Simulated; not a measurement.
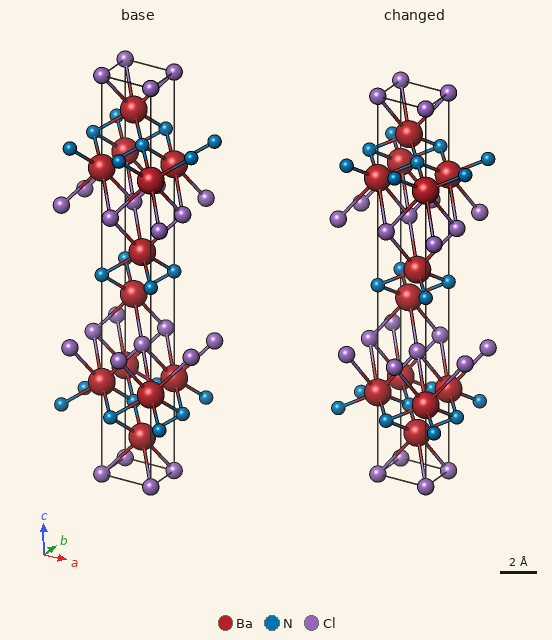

Left: a symmetric starting cell of Ba2NCl. Right: the same structure after one change, at the same scale. The picture is a ball-and-stick view of the conventional cell (3 times the calculation's cell), seen slightly off an axis. Lengths and directions refer to the drawn axes.

These are results of DFT PBE, scalar-relativistic, plane waves, PAW, not measurements. Settings: plane-wave cutoff 420 eV; k-point mesh 9 × 9 × 9; occupations gaussian; smearing width 0.02 eV; no spin polarisation.

Q: What distinguishes the right structure from the left one?

A: The cell is strained by −5.2 % along c and −2.2 % across it (volume −9.4 %) and the Ba atoms are displaced by 0.34 Å relative to the cell. No relaxation follows. The starting cell wasn't computed here and needn't be at equilibrium, so pressure and forces aren't due to the change alone.

Q: And its effect?

A: The pressure is 9.4 GPa (not all of it need come from the change, since the unchanged cell can be under pressure at this level too). The principal stresses (compression positive) are 6.5 GPa along c and 10.9 GPa across it. The largest forces, 3.2 eV/Å, act on 2 Ba atoms of the calculation's cell. The forces point straight back along the displacements (cosine −1.00). Some distances before and after: Ba–N 2.811 → 2.568 Å, Ba–Cl 3.340 → 3.456 Å. The space group stays R-3m (No. 166).

Timing: the PBE single point behind this (4 atoms in its input) took 10 s on one thread (processor not recorded). Command: `dft run input.yaml --threads 1 --pin off --max-ram 1331MiB --backend cpu --events-out ev --progress --plain --runs-dir out`. The program was a development build.
